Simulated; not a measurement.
System: SnO₂, space group Pnnm (No. 58).

Starting cell:
```yaml
crystal:
  lattice:
    - [4.78800, 0.00000, 0.00000]
    - [0.00000, 4.86658, 0.00000]
    - [0.00000, 0.00000, 3.24090]
  atoms:
    - { symbol: Sn, position: [0.50000, 0.50000, 0.50000] }
    - { symbol: Sn, position: [0.00000, 0.00000, 0.00000] }
    - { symbol: O, position: [0.29185, 0.32104, 0.00000] }
    - { symbol: O, position: [0.79185, 0.17896, 0.50000] }
    - { symbol: O, position: [0.20814, 0.82104, 0.50000] }
    - { symbol: O, position: [0.70815, 0.67896, 0.00000] }
```

Method: one atom of a crystal moved along a line, all else fixed, by plane-wave density functional theory with PAW datasets, free energies less that of the undisturbed cell; scalar-relativistic. Level: LDA, no spin polarisation.

```csv
setting,value
wave cutoff,420 eV
k mesh,6×6×8
occupations,Gaussian
smearing width,0.05 eV
k shift,"(0, 0, 0) (mesh steps)"
start,as given
moved atom,3
direction,"(0.5774, 0.5774, 0.5774) (Cartesian unit vector)"
```

Predict the energy change and force along the direction (sum over moved atoms) against displacement. The displacement takes the values −0.450, −0.300, −0.150, 0.000, 0.075, 0.150, 0.225, 0.300, 0.375, 0.450 Å.

The energy rises on both sides of the starting structure, which is therefore the lowest of these points. The energy change is 1.70 eV/cell at displacement −0.450 Å and 2.46 eV/cell at 0.450 Å; the lowest computed point is at displacement 0.000 Å (0.00 eV/cell), and no other minimum shows. The force along the direction (sum over moved atoms) falls from 8.3 eV/Å at displacement −0.450 Å to −14.9 eV/Å at 0.450 Å, and changes sign near 0.01 Å. The harmonic force constant k (E = k x²/2 near the start) is 15.6 eV/Å².

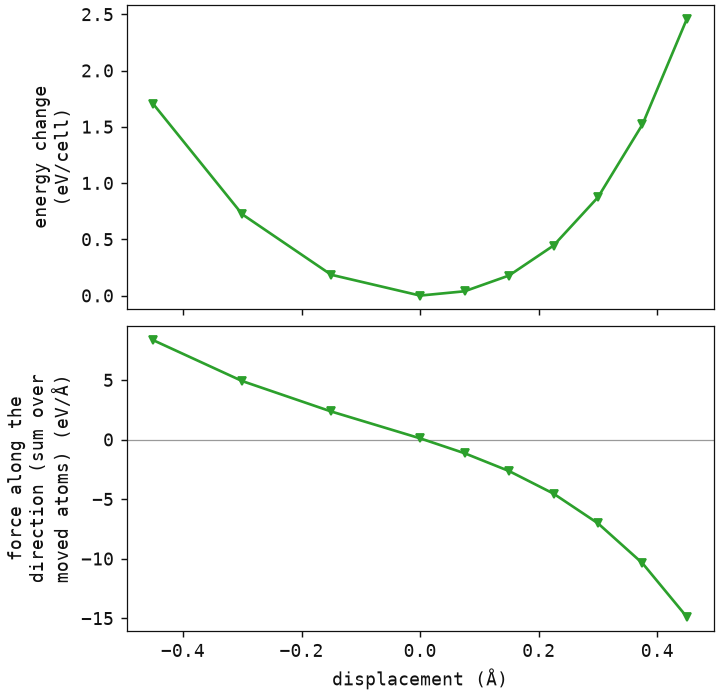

Keep in mind: reference crystal is not relaxed.

Cost: 10 of the runs behind this (LDA single point; inputs of 6 atoms) took 4.6 to 9.1 s of wall time each (median 8.5 s), on 2 threads of AMD EPYC 7R13 (Zen 3) or Intel Xeon 6975P-C (Granite Rapids). Launch command: `dft run input.yaml --threads 2 --pin off --max-ram 5120MiB --backend cpu --events-out ev --progress --plain --runs-dir out`. The hosts were shared, and the program was a development build.
